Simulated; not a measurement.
```
Ge
1.0
     0.00000    5.49016    0.00000
    -5.49016    0.00000    0.00000
     0.00000   -2.74508    2.94197
Ge
4
Cartesian
  -4.8840 -2.0588 2.2065
  -2.1389 0.6863 2.2065
  -0.6062 -0.6863 0.7355
  -3.3513 2.0588 0.7355
```

Space group C2/c; changed on purpose from its base cell (mode 4 frozen in at -0.082 Å, strain +e along z and -e/2 along x and y +0.0467); not relaxed (largest force 1.7 eV/Å); PAW files of the earlier set (soft_1).

These are results of DFT LDA, scalar-relativistic, plane waves, PAW, not measurements.

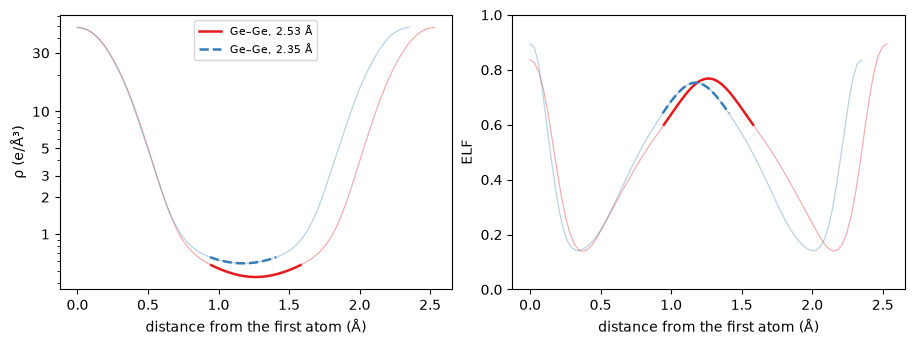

Ge. Valence electron density and electron localisation function along straight lines between neighbouring atoms. Thin, pale parts lie inside the atomic spheres.

The density is the valence pseudo-density of a PAW calculation; it isn't the true density close to the nuclei.

What can be read from the curves?

Answer. Ge–Ge (2.53 Å): ρ at the midpoint is about 0.45 e/Å³; the ELF peaks at about 0.75 between the atoms.
Ge–Ge (2.35 Å): the density is about 0.58 e/Å³ at the midpoint; the ELF peaks at about 0.75 between the atoms.

The LDA single point behind this (2 atoms in its input) took 12 s of wall time on one thread of AMD EPYC 9R45 (Zen 5), with a peak memory of 0.74 GiB. The command was `dft run input.yaml --threads 1 --pin off --max-ram 2048MiB --backend cpu --events-out ev --progress --plain --runs-dir out`. The host was shared with other jobs. The program was a development build.
